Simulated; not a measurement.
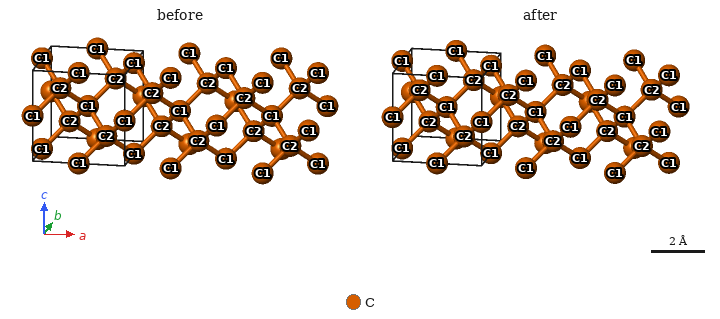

Left: a symmetric starting cell of C. Right: the same structure after one change, at the same scale. A ball-and-stick model of the conventional cell (4 times the calculation's cell), repeated 3 × 1 × 1 with one cell outlined, seen slightly off an axis. Lengths and directions refer to the drawn axes.

Level of theory: DFT PBEsol, scalar-relativistic, plane waves, PAW. (plane-wave cutoff 420 eV; k-point mesh 12 × 12 × 12; occupations gaussian; smearing width 0.02 eV; no spin polarisation)

> What was changed?

The cell is strained by +2.7 % along b and −3.3 % across it (volume −4.1 %), the atoms keeping their fractional coordinates. No relaxation follows. The starting cell wasn't computed here and needn't be at equilibrium, so pressure and forces aren't due to the change alone.

> And its effect?

Some distances before and after: C–C 1.544 → 1.524 Å. The space group (tolerance 0.01 Å) goes from Fd-3m (No. 227) to I4_1/amd (No. 141). The pressure is 14.7 GPa (not all of it need come from the change, since the unchanged cell can be under pressure at this level too). The principal stresses (compression positive) are −26.2 GPa along b and 35.2 GPa across it. All forces vanish by symmetry.

The PBEsol single point behind this (2 atoms in its input) took 2.5 s of wall time on one thread (processor not recorded). The command was `dft run input.yaml --threads 1 --pin off --max-ram 1331MiB --backend cpu --events-out ev --progress --plain --runs-dir out`. The program was a development build.
